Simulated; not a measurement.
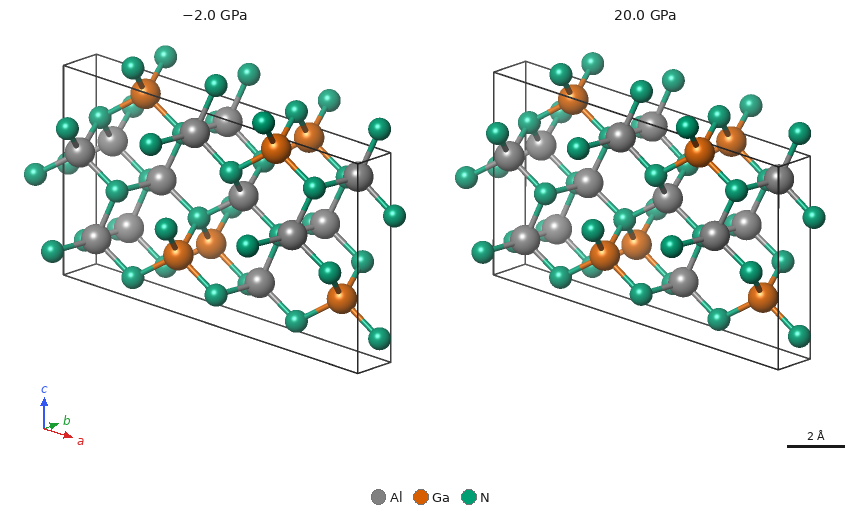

Solid Al2GaN3 (set up in Cm), relaxed (cell and atoms) at several target pressures. The picture shows the first and the last member. A ball-and-stick model of the conventional cell (2 times the calculation's cell), seen slightly off an axis. Lengths and directions refer to the drawn axes.

Computed with an electronic-structure code: DFT PBEsol, scalar-relativistic, plane waves, PAW. Set-up: plane-wave cutoff 420 eV; k-point mesh 8 × 8 × 4; occupations gaussian; smearing width 0.02 eV; no spin polarisation; cell and atoms relaxed; force threshold 0.008 eV/Å.

```tsv
pressure (GPa)	volume (Å³/atom)	a (Å)	b (Å)	c (Å)	band gap (eV)
−2.0	10.884	11.529	3.147	7.448	3.18
0.0	10.769	11.486	3.136	7.422	3.26
2.0	10.660	11.446	3.126	7.396	3.34
5.0	10.512	11.390	3.111	7.361	3.44
10.0	?	?	?	?	?
20.0	9.888	11.148	3.051	7.210	3.92
```

> Estimate the missing row from the others, and compare with the calculation.

Murnaghan's form V = V₀(1 + B′P/B₀)^(−1/B′), with V₀ = 10.769 Å³ from the row at zero pressure, fits the other rows with B₀ = 195 GPa and B′ = 4.17 (largest miss 0.002 Å³). At 10.0 GPa it gives 10.769 × (1 + 4.17 × 10.0/195)^(−1/4.17) = 10.280 Å³ per atom. The calculation gives 10.283 Å³/atom (a = 11.303 Å, b = 3.090 Å, c = 7.307 Å). The estimate is 0.003 Å³/atom too low. For the gap a parabola through the rows 0.0, 2.0, 5.0 gives 3.55 eV, and the calculation 3.61 eV (semilocal gaps, lower than measured ones as a rule). From the first member to the last: Al–N 1.918 → 1.856 Å, Ga–N 1.962 → 1.901 Å, Ga–N 1.950 → 1.889 Å.

The whole series:

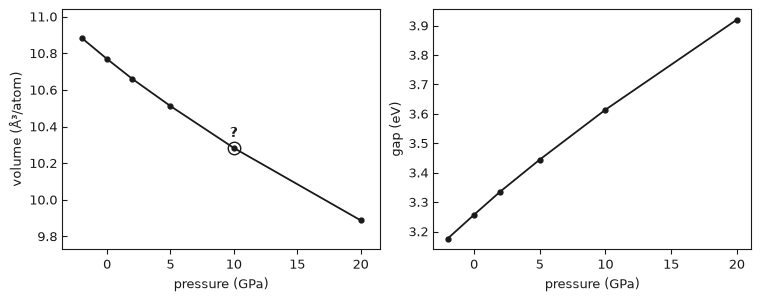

Whether another phase lies lower wasn't checked.

Timing: 6 of the runs behind this (inputs of 12 atoms) took 76 s to 2.6 min of wall time each (median 98 s), on 2 threads of AMD EPYC 7R43 (Zen 3) or Arm Neoverse V1. For example: PBEsol cell relaxation, 2.6 min. Launch command: `dft run input.yaml --threads 2 --pin off --max-ram 5120MiB --backend cpu --events-out ev --progress --plain --runs-dir out`. The hosts were shared, and the program was a development build.
